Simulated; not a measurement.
**Ga$_{16}$SbP$_{15}$ (cell with a defect): density, localisation and related maps**

```xyz
32
Lattice="-5.5051 5.5051 -5.5051 5.5051 -5.5051 -5.5051 -5.5051 -5.5051 5.5051" Properties=species:S:1:pos:R:3 pbc="T T T"
Ga   -8.3641    0.1084   -2.6369
Ga   -8.2368   -2.7369    0.0081
Ga   -2.7477   -0.0191   -2.7652
Ga   -0.0149   -8.2424   -2.7504
Ga   -2.7316   -2.7520    0.0238
Ga   -0.0152   -0.0042  -10.9877
Ga   -5.5195    2.7536   -2.7649
Ga   -2.7320   -5.5247   -2.7494
Ga   -5.5198   -0.0199    0.0078
Ga    2.6470   -2.8645   -5.6072
Ga   -2.7320   -0.0044   -8.2693
Ga   -5.3922   -2.8643   -2.6367
Ga   -2.7470   -2.7370   -5.4812
Ga    0.0010   -0.0209   -5.4825
Ga    0.0001   -2.7369   -2.7643
Ga   -5.3927    0.1065   -5.6099
Sb   -6.8779   -1.3779   -4.1221
P    -1.3719    1.3424   -6.8439
P    -1.3733   -1.3780   -4.1231
P    -4.1572   -4.0999    1.3828
P    -1.3723   -4.0994   -1.4019
P    -4.1571    4.1281   -6.8443
P    -4.0950    1.4056   -4.1249
P    -1.3735   -6.8830   -4.1234
P    -4.0939   -1.3793   -1.3391
P    -1.3747    1.3430   -1.4025
P    -1.3732   -1.3777   -9.6281
P    -4.0948   -4.1624   -4.1221
P    -1.3742   -4.0987   -6.8440
P     1.3488   -1.3805   -6.9068
P     1.3473   -4.1625   -4.1238
P    -4.0942   -1.3782   -6.9076
```

Computed with DFT PBE, scalar-relativistic, plane waves, PAW.

In a PAW calculation such maps are meaningful between the atoms, not at the nuclei.

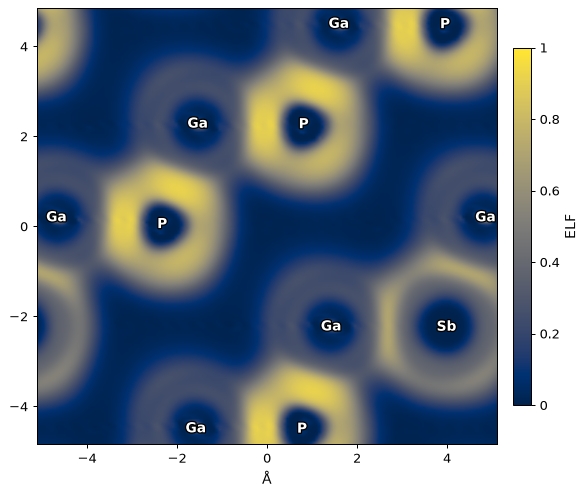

Figure 1. ELF on the (011̄) plane of the calculation cell.

> What does the map show?

- The plane passes through Ga, Sb and P nuclei.
- Ga–P (2.37 Å): the ELF peaks at about 0.90 between the atoms: a shared electron pair.
- Ga–Sb (2.57 Å): the ELF peaks at about 0.70 between the atoms.
- The features right at Ga lie inside the PAW spheres, where the map follows smoothed inner orbitals and isn't to be read closely.

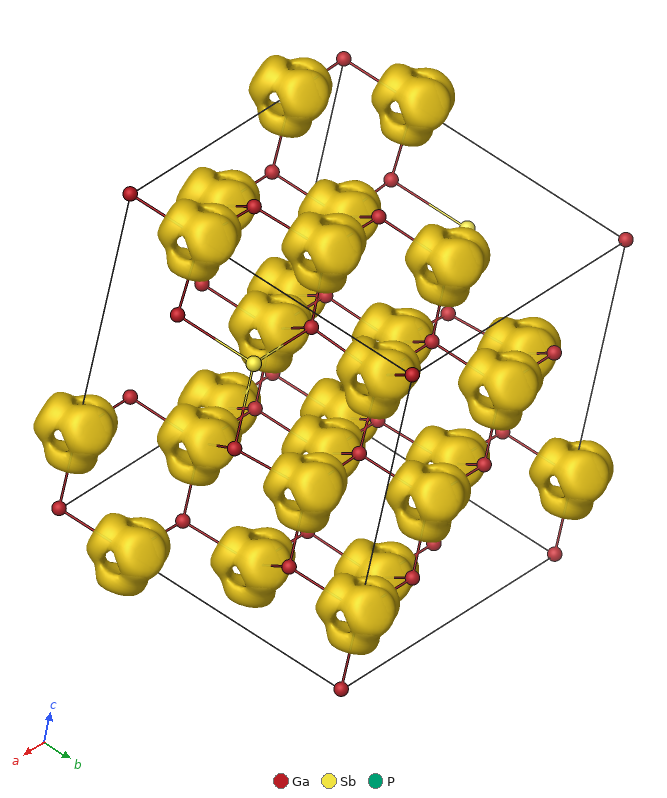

Figure 2. Isosurface of the electron localisation function at 0.75 (yellow), seen at an oblique angle. Core shells and regions of very low density are left out. Sticks mark near contacts.

> Identify the bonds, lone pairs and shells in this picture.

The ELF exceeds this value in 15 regions on P in which the atom's valence shell and bonds are merged, counted in one cell of 32 atoms. Any copies at cell faces, edges or corners count once. Profiles from the grid: Ga–P (2.36 Å): the ELF peaks at about 0.90 in the valence shell of P, 0.7 Å from its nucleus, and is about 0.75 at the midpoint.

> Metal or insulator at this level of theory?

It is gapped, with a Kohn–Sham gap of 2.0 eV at the computed k-points, an upper bound to the gap of this method.

Cost: the PBE relaxation behind this (32 atoms in its input) took 30 s (wall time) on 4 threads of AMD EPYC 9R45 (Zen 5), with a peak memory of 2.5 GiB. Command: `dft run input.yaml --threads 4 --pin off --max-ram 10240MiB --backend cpu --events-out ev --progress --plain --runs-dir out`. The host was shared, so the time is rough. The program was a development build.
